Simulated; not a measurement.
LaTaN$_{2}$O

The calculation's input:

```
crystal:
  lattice:
    - [3.9271883827, -3.9883322177, -0.0121111541]
    - [3.9271883827, 3.9883322177, -0.0121111541]
    - [-3.914389234, 0.0, 4.1360279056]
  atoms:
    - { symbol: La, position: [0.2535082206, 0.2535082206, 0.5072474636] }
    - { symbol: La, position: [0.7464917794, 0.7464917794, 0.4927525364] }
    - { symbol: "N", position: [0.2494977622, 0.7505022378, 0.5] }
    - { symbol: "N", position: [0.3140360884, 0.3140360884, 0.0008431395] }
    - { symbol: "N", position: [0.7505022378, 0.2494977622, 0.5] }
    - { symbol: "N", position: [0.6859639116, 0.6859639116, 0.9991568605] }
    - { symbol: O, position: [0.8145071974, 0.1854928026, 0.0] }
    - { symbol: O, position: [0.1854928026, 0.8145071974, 0.0] }
    - { symbol: Ta, position: [0.0, 0.5, 0.0] }
    - { symbol: Ta, position: [0.5, 0.0, 0.0] }
basis:
  ecutwfc: 420
kpoints:
  mp_grid: { grid: [6, 6, 6] }
hamiltonian:
  xc: pbesol
scf:
  occupations: { method: gaussian, width: 0.02 }
output:
  forces: true
  stress: true
  eigenvalues: true
  write_density: true
  write_potential: true
  elf: true
  volumetric_format: npy
relax:
  adjacent_minimum: "off"
  f_tol: 0.005
  max_steps: 80
  cell: { stress_tol: 0.05 }
```

Command:

```sh
dft run input.yaml --threads 8 --pin off --max-ram 14336MiB --backend cpu --events-out ev --progress --plain --runs-dir out
```

Below, planes, directions and counts refer to the conventional cell (a = 7.85 Å, b = 7.97 Å, c = 8.25 Å, α = 90.00°, β = 90.00°, γ = 90.00°).

The fields are those of the relaxed geometry.

Space group Fmmm; a cell that goes back to a database of computed crystals (as listed there, or changed since), not necessarily the ambient phase.

Method: DFT PBEsol, scalar-relativistic, plane waves, PAW.

Core electrons are frozen (PAW), and the valence fields are smoothed inside the atomic spheres.

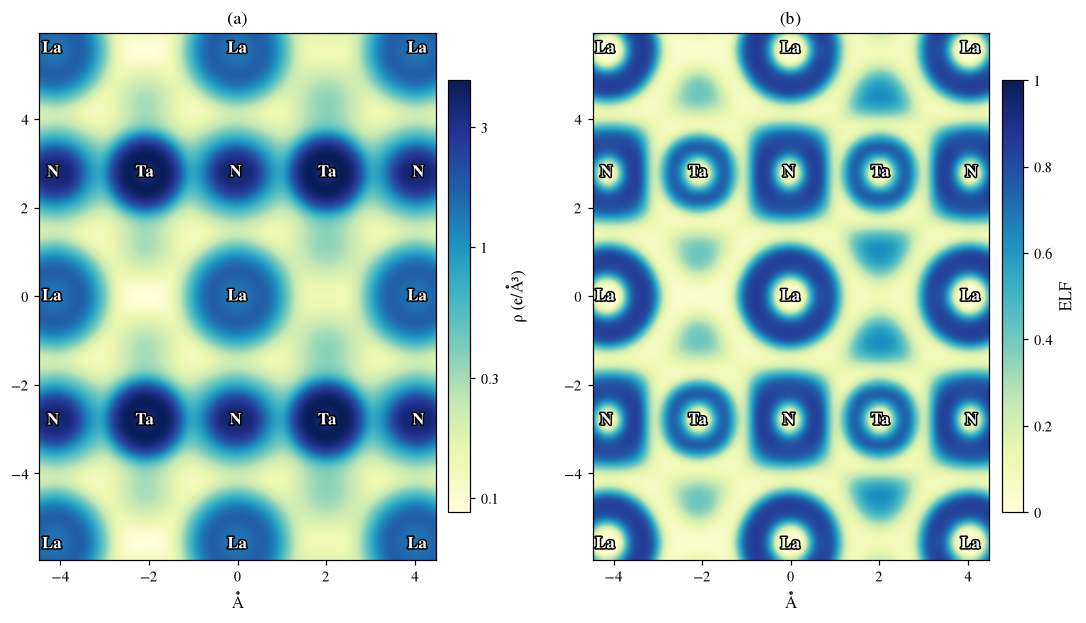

Figure 1. (a) valence pseudo-density; (b) electron localisation function on the (11̄0) plane of the conventional cell.

Question: Describe what can be read from this map.

Answer:
- Atoms in the plane: La, N and Ta.
- Ta–N (2.06 Å): ρ at the midpoint is about 0.82 e/Å³; the ELF peaks at about 0.85 in the valence shell of N, 0.6 Å from its nucleus, and drops to about 0.25 between the two atoms: no localised pair shows between them.
- La–N (2.80 Å): ρ at the midpoint is about 0.23 e/Å³; the ELF is about 0.15 at the midpoint: a largely ionic contact.
- Between the atoms the lowest density in this plane is 0.09 e/Å³.
- The features right at La and Ta lie inside the PAW spheres, where the map follows smoothed inner orbitals and isn't to be read closely.

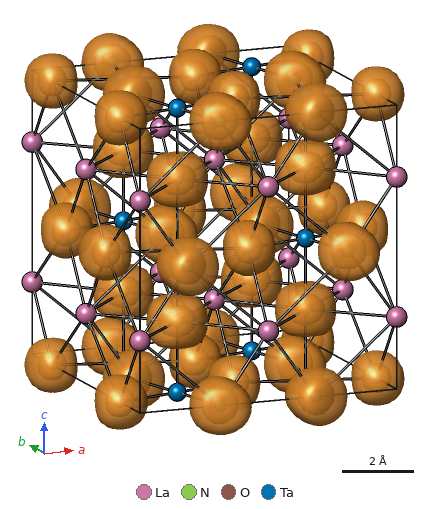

Figure 2. Isosurface of the electron localisation function at 0.75 (orange), seen slightly off an axis. Only the valence region is drawn (cores and ρ < 0.01 e/Å³ removed). Sticks mark near contacts.

Question: Where are the electrons localised?

Answer: The surface consists of 16 regions wrapped around N (the valence shell of each) and eight regions wrapped around O (the valence shell of each), counted in one cell of 40 atoms. Any copies at cell faces, edges or corners count once. Profiles from the grid: Ta–O (2.03 Å): the ELF peaks at about 0.85 in the valence shell of O, 0.6 Å from its nucleus, and drops to about 0.20 between the two atoms; no localised pair shows between them. Ta–N (2.05 Å): the ELF peaks at about 0.85 in the valence shell of N, 0.6 Å from its nucleus, and drops to about 0.25 between the two atoms (no shared electron pair shows on this line).

Question: Does the calculation make it a metal, or give it a gap?

Answer: It is gapped, with a Kohn–Sham gap of 0.61 eV at the computed k-points (the band edges may lie off the mesh, which would make the gap smaller).

The PBEsol cell relaxation behind this (10 atoms in its input) needed 19 s of wall time on 8 threads of Arm Neoverse V1, with a peak memory of 0.92 GiB. The host was shared, and the program was a development build.
